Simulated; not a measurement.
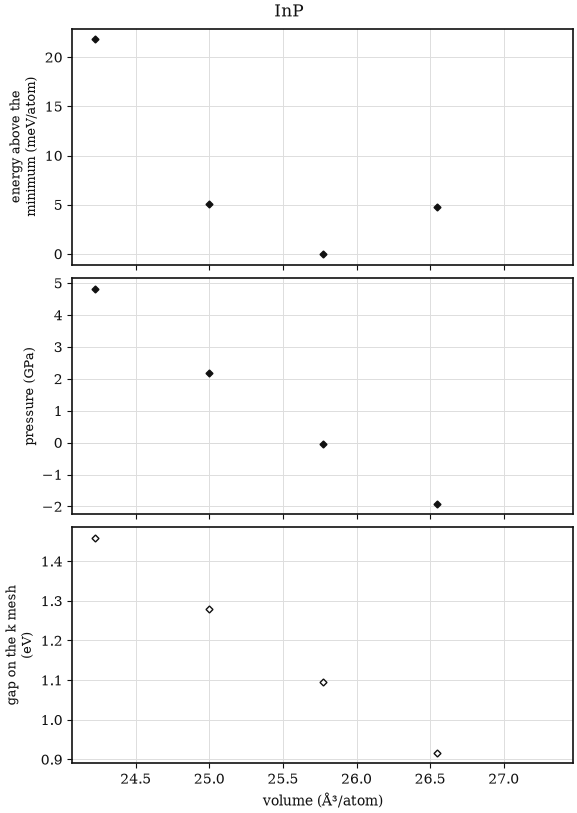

Plotted: energy above the minimum, pressure and gap on the k mesh against volume for InP, space group P6_3mc (No. 186).

Cell as given: a = 4.170 Å, b = 4.170 Å, c = 6.844 Å, α = 90.00°, β = 90.00°, γ = 120.00°; 4 atoms.

Computed with an electronic-structure code: third-order Birch-Murnaghan fit to density functional energies at scaled volumes of the given relaxed cell, shape and atoms relaxed at each volume (as far as symmetry leaves them free); energies count from the fitted minimum; plane waves with PAW datasets, Γ-centred k mesh. Level: r2SCAN, no spin polarisation.

- wave cutoff: 500 eV
- k mesh: 6×6×4
- occupations: Gaussian
- smearing width: 0.02 eV

The point at volume 27.318 Å³/atom is left out of the plot. What does the calculation give there?

```csv
volume (Å³/atom),energy above the minimum (meV/atom),pressure (GPa),gap on the k mesh (eV)
27.318,17.9,-3.50,0.752
```

Run times: 5 of the runs behind this (inputs of 4 atoms) needed 52 to 93 s of wall time each (median 72 s), on one thread of AMD EPYC 7571 or Intel Xeon at 2.5 GHz (Skylake/Cascade Lake). The hosts were shared with other jobs. The program was a development build.
